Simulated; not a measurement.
# Geometry relaxation of ThIrSi

- system: ThIrSi (I4₁md, 6 atoms in the cell)
- method: DFT PBE, scalar-relativistic, plane waves, PAW, no spin polarisation

The structure derives from a Materials Project entry. It belongs to a series of runs on one base structure; here: volume 20.986 Å³/atom. Figures and captions count atoms from 1; the log counts them from 0 in places.

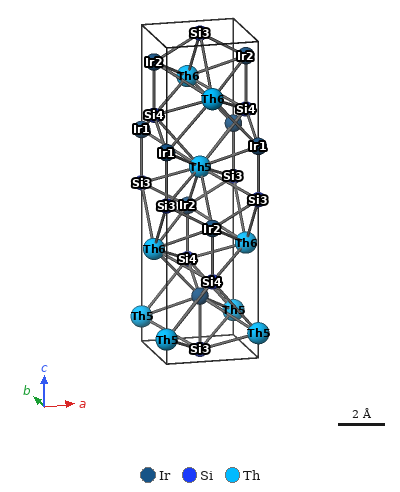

*The input geometry (ball-and-stick view of the cell 2 times as large as that of the calculation, set on its symmetry axes, seen slightly off an axis; atoms are numbered from 1 in the order of the input).*

Near neighbours in the crystal (not all of them lie inside the picture): Ir has 3 Si at 2.40 to 2.42 Å and 6 Th at 3.10 to 3.24 Å; Si has 3 Ir at 2.40 to 2.42 Å and 6 Th at 3.16 to 3.24 Å; Th has 6 Ir at 3.10 to 3.24 Å and 6 Si at 3.16 to 3.24 Å.

### Key numbers

```json
{"quantity": "outcome", "value": "converged"}
{"quantity": "space group (tolerance 0.01 Å)", "value": "I4₁md (109)"}
{"quantity": "electrons treated", "value": "66"}
{"quantity": "free energy", "value": "−51615.6638 eV"}
{"quantity": "Fermi energy", "value": "15.757 eV"}
{"quantity": "gap on the k-point mesh", "value": "none (metallic)"}
{"quantity": "pressure", "value": "0.53 GPa"}
{"quantity": "final volume", "value": "125.92 Å³"}
{"quantity": "largest force (length of the vector) at the end", "value": "0.005 eV/Å"}
{"quantity": "final cell", "value": "a = 7.778 Å, b = 7.778 Å, c = 7.778 Å, α = 148.80°, β = 148.80°, γ = 44.71°"}
{"quantity": "hardware", "value": "8 threads of Arm Neoverse V2, 24 GiB of memory available, shared host"}
{"quantity": "wall time", "value": "11 s (CPU time 88 s)"}
{"quantity": "peak memory", "value": "0.7 GiB"}
```

### Notes

Spin–orbit coupling is left out, which matters for Ir and Th.

### Input
```yaml
crystal:
  lattice:
    - [-2.0925638904, 2.0925638904, 7.1889997641]
    - [2.0925638904, -2.0925638904, 7.1889997641]
    - [2.0925638904, 2.0925638904, -7.1889997641]
  atoms:
    - { symbol: Ir, position: [0.6688180565, 0.6688180565, 0.0] }
    - { symbol: Ir, position: [0.4188180565, 0.9188180565, 0.5] }
    - { symbol: Si, position: [0.5003006626, 0.5003006626, 0.0] }
    - { symbol: Si, position: [0.2503006626, 0.7503006626, 0.5] }
    - { symbol: Th, position: [0.077881281, 0.077881281, 0.0] }
    - { symbol: Th, position: [0.827881281, 0.327881281, 0.5] }
basis:
  ecutwfc: 420
  ecutrho_ratio: 4
kpoints:
  mp_grid: { grid: [8, 8, 8] }
hamiltonian:
  xc: pbe
scf:
  occupations: { method: gaussian, width: 0.05 }
output:
  forces: true
  stress: true
  eigenvalues: true
relax:
  f_tol: 0.01
  max_steps: 40
  cell: { stress_tol: 0.1, fix: [volume] }
```

Command:
```bash
dft run input.yaml --threads 8 --pin off --max-ram 12288MiB --backend cpu --events-out ev --progress --plain --runs-dir out
```

### What the program printed
```
basis.fft_grid_basis auto: the FFT boxes are laid along the combinations [[1, 0, 1], [0, 1, 1], [0, 0, 1]] of the cell's own vectors, 4.185, 4.185 and 7.774 Å long. The dense box has 30×30×54 points. Along the cell's own vectors, as sized, it would have 54×54×54, 3.24 times as many. Of the 8 symmetry operations that the crystal satisfies within crystal.symmetry.tolerance (time reversal apart; of a slab, those that keep its plane) the dense box along the cell's own vectors carries 8, and the one as laid loses 6 of those. basis.fft_grid_basis: typed keeps the cell's own vectors: state it where this run's energies or levels are differenced outside the engine with another run's, or held beside a run that keeps those vectors.
Engine: dft, aarch64-unknown-linux-gnu
Pseudopotentials: kind: paw
Pseudopotential: Ir, paw, valence charge 17, recommended cutoff 420 eV (normal), Ir.paw
Pseudopotential: Si, paw, valence charge 4, recommended cutoff 420 eV (normal), Si.paw
Pseudopotential: Th, paw, valence charge 12, recommended cutoff 420 eV (normal), Th.paw
Functional definition: PBE
  parameter kappa = 0.804
  parameter beta = 0.06672455060314922
  exchange = pbe_x(kappa = kappa, mu = beta*pi^2/3)
  correlation = pbe_c(beta = beta)
Crystal: 6 atoms, lattice volume = 125.917 Å³
Basis set: ecut = 420 eV, 2429 PW (Γ), FFT grids on a1+a3, a2+a3, a3, exchange–correlation on 60×60×108 points (8 copies of the dense FFT grid, shifted against one another)
Bands: 40, of which v1, the nominal top of the filled ones, is band 33 counted from 1 (32 counted from 0)
Symmetry: 8 space group operations
Space group: I41md (ITA 109), of the structure as read, at distance tolerance 5.0e-5 Å
k-points: 59 of 512 (time reversal used)
Non-local potential: Ir, projectors of the file, l = 0: 3, l = 1: 2, l = 2: 2, l = 3: 1
Non-local potential: Si, projectors of the file, l = 0: 2, l = 1: 2, l = 2: 2
Non-local potential: Th, projectors of the file, l = 0: 3, l = 1: 2, l = 2: 2, l = 3: 3
PAW form: soft (Blöchl's): semilocal exchange-correlation on the pseudo side does not see the compensation charge
PAW one-centre angular grid: Ir, 590 points (default); XC on 64 Gauss nodes
PAW one-centre angular grid: Si, 110 points (default); XC on 64 Gauss nodes
PAW one-centre angular grid: Th, 590 points (default); XC on 64 Gauss nodes
Initial density: superposition of atomic densities (neutral atoms: chi_scale 0, normalization atom), corrected by the library's trained network
Initial wavefunctions: pseudopotential atomic-orbital guess
Functional: x = pbe(κ = 0.804, μ = 0.2195149727645171), c = pbe(β = 0.06672455060314922)
SCF iter   1: F=—  HF=-51615.664526 eV  |F-HF|=—  |Δ(HF+E_count)|=         —  Δρ=5.73e-3  dr2=3.26e-2  ethr=1.77e-3  ⟨swp⟩=6.0  Hψ=9583  notcnv=0
preconditioner: auto → Kerker (q_TF=auto, 2.450 Å⁻¹)  [metal: Δε(μ)=0.010 eV  Ē_g=8.502 eV  σ=0.050 eV  W_gap=0.11  n_scr=32 (ndim 8)  ℏωp=22.4 eV  f_vac=0.000  D(μ)=4.96/eV (n_scr^D=42)]
SCF iter   2: F=—  HF=-51615.664457 eV  |F-HF|=—  |Δ(HF+E_count)|=   6.84e-5  Δρ=3.13e-3  dr2=1.06e-2  ethr=4.94e-5  ⟨swp⟩=2.5  Hψ=3891  notcnv=0  defer=129
SCF iter   3: F=—  HF=-51615.664124 eV  |F-HF|=—  |Δ(HF+E_count)|=   3.33e-4  Δρ=1.44e-3  dr2=3.19e-3  ethr=1.61e-5  ⟨swp⟩=2.1  Hψ=3288  notcnv=0  defer=129
SCF iter   4: F=—  HF=-51615.663740 eV  |F-HF|=—  |Δ(HF+E_count)|=   3.85e-4  Δρ=2.91e-4  dr2=1.86e-4  ethr=4.84e-6  ⟨swp⟩=2.1  Hψ=3005  notcnv=0  defer=129
SCF iter   5: F=—  HF=-51615.663710 eV  |F-HF|=—  |Δ(HF+E_count)|=   2.93e-5  Δρ=8.48e-5  dr2=7.70e-6  ethr=2.81e-7  ⟨swp⟩=2.2  Hψ=3067  notcnv=0  defer=129
SCF iter   6: F=—  HF=-51615.663703 eV  |F-HF|=—  |Δ(HF+E_count)|=   7.52e-6  Δρ=1.84e-5  dr2=5.53e-7  ethr=1.17e-8  ⟨swp⟩=2.1  Hψ=3693  notcnv=0  defer=129
SCF iter   7: F=-51615.663703 eV  HF=-51615.663703 eV  |F-HF|=4.52e-9  |Δ(HF+E_count)|=   3.74e-8  Δρ=3.59e-6  dr2=1.92e-8  ethr=1.52e-10  ⟨swp⟩=13.9  Hψ=11368  notcnv=0
SCF 1 converged in 7 iterations: F = -51615.663703 eV  dr2 = 1.92e-8
  greatest PAW one-centre occupation: 1.000 electrons in one spin orbital (limit 2), on the Ir atom at site 1 (counted from 0), in its partial waves of l = 0
relax step   1: F+E_penalty+E_count = -51615.66370276 eV  Δ(F+E_penalty+E_count) = +0.000e0 eV  max|allowed force component| = 1.047e-2 eV/Å  Δτ_max = 0.0000 Å  P = +0.549 GPa  Ω = 125.917 Å³  fix = [volume]  reactions: volume +0.549 GPa  (7 SCF iters, dr2 threshold 1.00e-7 eV, accepted)
Initial density: handed on by an earlier stage of this run
Initial wavefunctions: those handed on with the density
iter 1 solved again at ethr=6.29e-8 eV; its pass at ethr=3.10e-3 eV (dr2=4.15e-5 eV) is discarded
SCF iter   1: F=—  HF=-51615.663758 eV  |F-HF|=—  |Δ(HF+E_count)|=         —  Δρ=1.73e-4  dr2=4.75e-5  ethr=6.29e-8  ⟨swp⟩=2.4  Hψ=13071  notcnv=0
preconditioner: auto → Kerker (q_TF=auto, 2.450 Å⁻¹)  [metal: Δε(μ)=0.022 eV  Ē_g=8.513 eV  σ=0.050 eV  W_gap=0.23  n_scr=32 (ndim 8)  ℏωp=22.4 eV  f_vac=0.000  D(μ)=5.00/eV (n_scr^D=42)]
SCF iter   2: F=—  HF=-51615.663756 eV  |F-HF|=—  |Δ(HF+E_count)|=   2.49e-6  Δρ=9.94e-5  dr2=1.71e-5  ethr=6.29e-8  ⟨swp⟩=1.0  Hψ=2360  notcnv=0
SCF iter   3: F=—  HF=-51615.663752 eV  |F-HF|=—  |Δ(HF+E_count)|=   3.85e-6  Δρ=4.07e-5  dr2=4.00e-6  ethr=2.59e-8  ⟨swp⟩=2.0  Hψ=3323  notcnv=0
SCF iter   4: F=—  HF=-51615.663755 eV  |F-HF|=—  |Δ(HF+E_count)|=   3.18e-6  Δρ=1.09e-5  dr2=1.67e-7  ethr=6.07e-9  ⟨swp⟩=2.0  Hψ=3186  notcnv=0
SCF iter   5: F=—  HF=-51615.663755 eV  |F-HF|=—  |Δ(HF+E_count)|=   2.96e-8  Δρ=3.70e-6  dr2=1.82e-8  ethr=2.53e-10  ⟨swp⟩=2.0  Hψ=3809  notcnv=0
SCF iter   6: F=-51615.663755 eV  HF=-51615.663755 eV  |F-HF|=1.96e-10  |Δ(HF+E_count)|=   3.12e-9  Δρ=6.92e-7  dr2=7.56e-10  ethr=1.04e-11  ⟨swp⟩=5.8  Hψ=8982  notcnv=0
SCF 2 converged in 6 iterations: F = -51615.663755 eV  dr2 = 7.56e-10
relax step   2: F+E_penalty+E_count = -51615.66375491 eV  Δ(F+E_penalty+E_count) = -5.216e-5 eV  max|allowed force component| = 4.677e-3 eV/Å  Δτ_max = 0.0016 Å  P = +0.529 GPa  Ω = 125.917 Å³  energy of the carried Pulay correction = +3.136e-16 eV  fix = [volume]  reactions: volume +0.529 GPa  (6 SCF iters, dr2 threshold 6.85e-9 eV, accepted)
Initial wavefunctions: pseudopotential atomic-orbital guess (no wavefunctions were taken with the density)
iter 1 solved again at ethr=3.00e-7 eV; its pass at ethr=3.10e-3 eV (dr2=1.98e-4 eV) is discarded
SCF iter   1: F=—  HF=-51615.663740 eV  |F-HF|=—  |Δ(HF+E_count)|=         —  Δρ=1.94e-6  dr2=2.86e-9  ethr=3.00e-7  ⟨swp⟩=3.4  Hψ=15538  notcnv=0
eigensolver tolerance schedule: the retry pair's looser diagonalisation over-reported the residual by 69140.00 of it (diagonalisation noise at an unbounded share of the residual, at the tolerance the schedule requests for it); recorded, not acted on — ethr = c·dr2/N_el stays at c = 1.0e-1
preconditioner: auto → Kerker (q_TF=auto, 2.450 Å⁻¹)  [metal: Δε(μ)=0.021 eV  Ē_g=8.513 eV  σ=0.050 eV  W_gap=0.23  n_scr=32 (ndim 8)  ℏωp=22.4 eV  f_vac=0.000  D(μ)=5.00/eV (n_scr^D=42)]
SCF iter   2: F=—  HF=-51615.663752 eV  |F-HF|=—  |Δ(HF+E_count)|=   1.11e-5  Δρ=9.50e-7  dr2=7.15e-10  ethr=4.33e-12  ⟨swp⟩=4.1  Hψ=7464  notcnv=0
SCF iter   3: F=—  HF=-51615.663752 eV  |F-HF|=—  |Δ(HF+E_count)|=  3.64e-11  Δρ=6.07e-7  dr2=3.07e-10  ethr=1.00e-12  ⟨swp⟩=10.1  Hψ=9752  notcnv=0
SCF iter   4: F=-51615.663752 eV  HF=-51615.663752 eV  |F-HF|=1.02e-10  |Δ(HF+E_count)|=  9.46e-11  Δρ=1.88e-7  dr2=8.05e-11  ethr=1.00e-12  ⟨swp⟩=4.0  Hψ=7494  notcnv=0
SCF 3 converged in 4 iterations: F = -51615.663752 eV  dr2 = 8.05e-11
relax step   3: F+E_penalty+E_count = -51615.66375155 eV  Δ(F+E_penalty+E_count) = +3.364e-6 eV  max|allowed force component| = 4.688e-3 eV/Å  Δτ_max = 0.0000 Å  P = +0.529 GPa  Ω = 125.917 Å³  fix = [volume]  reactions: volume +0.529 GPa  stress off target by 1.16e-2 GPa on what of the cell is left free  SCF on the basis re-selected at this cell (its energy is not comparable with the rows above)  (4 SCF iters)
```

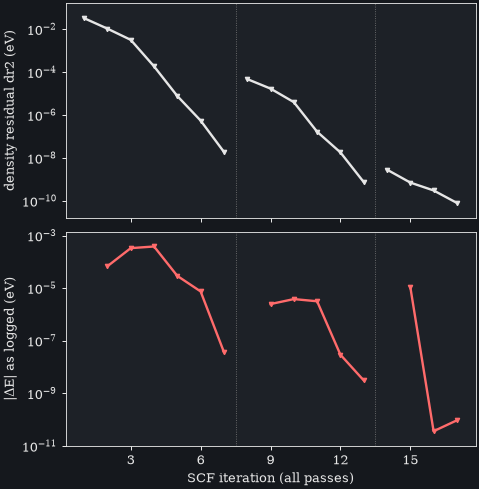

*Convergence of the self-consistent field: density residual dr2 and size of the energy change against the SCF iteration. The dotted lines part the SCF passes of the relaxation: geometry steps, rejected trials and re-solves on a re-selected basis.*

The passes take 7, 6 and 4 iterations.

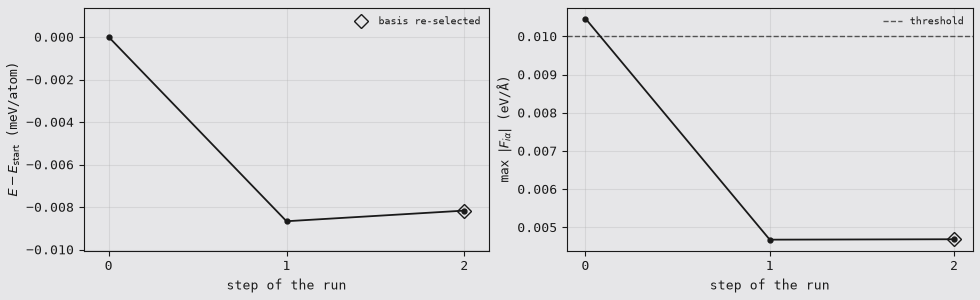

*Progress of the relaxation, step by step (the first geometry is step 0 here and step 1 in the log).*

After 1 geometry step the energy has fallen by next to nothing (0.0 meV per atom). Largest force component: 0.01 eV/Å at the start, 0.0047 eV/Å at the end. Pressure: 0.55 GPa at the start and 0.53 GPa at the end. No atom moves by more than 0.005 Å relative to the cell. The space group stays I4_1md (No. 109). A last SCF at the same geometry on a re-selected plane-wave basis shifts the energy by +0.0 meV per atom. (Atoms are counted from 1 in the order of the input.)

```
basis re-selected at this cell: Δ(F+E_penalty+E_count) = +3.364e-6 eV, ΔP = +0.000 GPa vs the last step (what re-selecting the basis moved, of the pressure what is left beyond the Pulay correction that the steps carried, after the strain that the cell walked since its last selection, with what the two solves' SCF thresholds leave and, on support functions, any second-order correction that the steps lacked; it is no measure of the basis error at this ecutwfc). This SCF's stress stands 1.16e-2 GPa from its target on what of the cell is left free (relax.cell.stress_tol is 1.00e-1 GPa) and its largest allowed force component is 4.69e-3 eV/Å (relax.f_tol is 1.00e-2 eV/Å): within both
SCF converged after 4 iterations
Free energy (F): -51615.663752 eV
Harris-Foulkes:  -51615.663752 eV  (|F-HF|=1.02e-10)
Internal energy: -51615.657498 eV  (E = F + TS)
E sigma→0 (E₀):  -51615.660625 eV
Entropy (-TS):   -0.006253 eV (-1.042 meV/atom)
Fermi energy:    15.757132 eV
--- Per-component energies (eV) ---
  E_band       = -391.300908
  E_kinetic    = 1782.492376
  E_local      = -4542.864372  (includes V_loc(G=0)·N_el)
  E_nonlocal   = 515.020988
  E_hartree    = 1734.763781
  E_xc         = -1426.939245
  E_vxc        = -1052.466726  (∫ρ·V_xc dr)
  E_paw        = -43570.188107  (= ΣΔE_a)
  E_vpaw       = -563.010286  (= ΣTr[D̂ρ^β])
  E_aug_tail   = 0.000132  (compensation charges beyond the density's cutoff)
  E_ewald      = -6107.943051
  E_smearing   = -0.006253  (= −TS)
  E_closure    = 0.000000  (closes the sum)
  Σ components = -51615.663752   (vs F -51615.663752, Δ=0.00e0)
--- Forces (eV/Å), atoms counted from 1 ---
  atom   1  Ir     0.00000000    -0.00000000    -0.00468771
  atom   2  Ir     0.00000000    -0.00000000    -0.00468771
  atom   3  Si    -0.00000000     0.00000000     0.00381955
  atom   4  Si     0.00000000     0.00000000     0.00381955
  atom   5  Th     0.00000000     0.00000000     0.00086773
  atom   6  Th     0.00000000    -0.00000000     0.00086773
  max |Σ_I F_I| component: 8.57e-7 eV/Å
--- Stress (GPa, compression-positive) ---
        0.523585       0.000000       0.000000
        0.000000       0.523585       0.000000
        0.000000       0.000000       0.541032
  P = ⅓ Tr σ = 0.5294 GPa (5.294 kbar)
--- Band table (eV; the first three rows and the last of 59) ---
  k-point 0: bands = ["-75.9438", "-75.9437", "-32.9257", "-32.9207", "-32.9154", "-32.9154", "-32.7694", "-32.7694", "-23.5659", "-23.5399", "-1.9669", "-1.4268", "-1.4268", "-1.3890", "-1.3890", "-1.3408", "5.8585", "7.8602", "10.2827", "10.9911", "11.8258", "11.8258", "11.9759", "12.3456", "12.8461", "12.8461", "12.8537", "13.2100", "13.4808", "15.1774", "15.1774", "15.6158", "16.1654", "16.1654", "16.1991", "16.2288", "17.6958", "17.6958", "18.0714", "18.1201"]
  k-point 1: bands = ["-75.9438", "-75.9437", "-32.9253", "-32.9208", "-32.9158", "-32.9158", "-32.7697", "-32.7696", "-23.5610", "-23.5380", "-1.9195", "-1.5008", "-1.4835", "-1.4774", "-1.4407", "-1.3340", "6.2515", "7.8802", "10.5298", "11.1268", "11.5244", "11.7437", "12.0503", "12.3204", "12.6844", "12.8884", "13.0966", "13.1964", "13.4494", "14.4959", "15.0560", "15.7743", "15.8440", "16.2480", "16.4431", "16.5306", "17.6065", "17.7298", "18.0087", "18.1493"]
  k-point 2: bands = ["-75.9438", "-75.9437", "-32.9245", "-32.9211", "-32.9167", "-32.9167", "-32.7706", "-32.7703", "-23.5497", "-23.5339", "-1.8167", "-1.6613", "-1.6190", "-1.6006", "-1.5484", "-1.3539", "7.0262", "7.8812", "10.7195", "11.1672", "11.5050", "11.8694", "11.9635", "12.2886", "12.7602", "12.9241", "13.0517", "13.3467", "13.9164", "14.2541", "14.4889", "15.1779", "15.6254", "15.9711", "16.8213", "16.8624", "17.6224", "17.6488", "17.8848", "18.0460"]
  k-point 58: bands = ["-75.9438", "-75.9438", "-32.9232", "-32.9232", "-32.9154", "-32.9154", "-32.7694", "-32.7694", "-23.5529", "-23.5529", "-1.6735", "-1.6735", "-1.4493", "-1.4493", "-1.3658", "-1.3658", "6.7465", "6.7465", "10.6676", "10.6676", "11.6800", "11.6800", "12.3487", "12.3487", "13.0224", "13.0224", "13.0721", "13.0721", "14.1567", "14.1567", "15.1431", "15.1431", "16.1516", "16.1516", "16.5086", "16.5086", "17.8036", "17.8036", "18.0932", "18.0932"]
--- Relaxed structure (2 steps of the walk, 2 accepted, 1 SCFs on fresh bases) ---
  F+E_penalty+E_count = -51615.66375155 eV   max|allowed force component| = 4.688e-3 eV/Å   (the final SCF, on the basis selected at the relaxed cell)
  cell:  # Å, volume = 125.9174 Å³
    - [-2.091944840785103, 2.091944840785103, 7.193255140172447]
    - [2.091944840785103, -2.091944840785103, 7.193255140172447]
    - [2.091944840785103, 2.091944840785103, -7.193255140172447]
  atoms:
    - { symbol: Ir, position: [0.6687182757019923, 0.6687182757019923, 1.0664390080202969e-34] }
    - { symbol: Ir, position: [0.4187182757019922, 0.9187182757019923, 0.5] }
    - { symbol: Si, position: [0.5002862998311891, 0.5002862998311891, 2.2341840923320003e-34] }
    - { symbol: Si, position: [0.2502862998311891, 0.750286299831189, 0.5] }
    - { symbol: Th, position: [0.07799542456681884, 0.07799542456681884, -6.311157759754312e-35] }
    - { symbol: Th, position: [0.8279954245668188, 0.32799542456681885, 0.5] }
```

### Trajectory as extended XYZ (Å, eV, eV/Å), 3 frames, from step=1 to step=3
```
6
Lattice="-2.0926 2.0926 7.1890 2.0926 -2.0926 7.1890 2.0926 2.0926 -7.1890" Properties=species:S:1:pos:R:3:forces:R:3 step=1 energy=-51615.66370 pressure_GPa=0.55
Ir    0.0000    0.0000    9.6163    0.0000   0.0000  -0.0105
Ir    2.0926    0.0000    6.0218    0.0000   0.0000  -0.0105
Si    0.0000    0.0000    7.1933    0.0000   0.0000   0.0036
Si    2.0926    0.0000    3.5988    0.0000   0.0000   0.0036
Th    0.0000    0.0000    1.1198    0.0000   0.0000   0.0069
Th    0.0000    2.0926    4.7143    0.0000   0.0000   0.0069
6
Lattice="-2.0919 2.0919 7.1933 2.0919 -2.0919 7.1933 2.0919 2.0919 -7.1933" Properties=species:S:1:pos:R:3:forces:R:3 step=2 energy=-51615.66376 pressure_GPa=0.53
Ir    0.0000    0.0000    9.6205    0.0000   0.0000  -0.0047
Ir    2.0919    0.0000    6.0239    0.0000   0.0000  -0.0047
Si    0.0000    0.0000    7.1974    0.0000   0.0000   0.0038
Si    2.0919    0.0000    3.6007    0.0000   0.0000   0.0038
Th    0.0000    0.0000    1.1221    0.0000   0.0000   0.0009
Th    0.0000    2.0919    4.7187    0.0000   0.0000   0.0009
6
Lattice="-2.0919 2.0919 7.1933 2.0919 -2.0919 7.1933 2.0919 2.0919 -7.1933" Properties=species:S:1:pos:R:3:forces:R:3 step=3 energy=-51615.66375 pressure_GPa=0.53
Ir    0.0000    0.0000    9.6205    0.0000   0.0000  -0.0047
Ir    2.0919    0.0000    6.0239    0.0000   0.0000  -0.0047
Si    0.0000    0.0000    7.1974    0.0000   0.0000   0.0038
Si    2.0919    0.0000    3.6007    0.0000   0.0000   0.0038
Th    0.0000    0.0000    1.1221    0.0000   0.0000   0.0009
Th    0.0000    2.0919    4.7187    0.0000   0.0000   0.0009
```

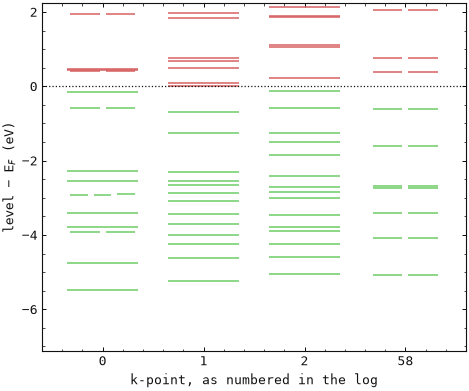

*Kohn–Sham levels near the Fermi level (dotted) at the few k-points that the log prints; levels within 0.02 eV of each other stand side by side.*

The system is metallic on the full mesh.
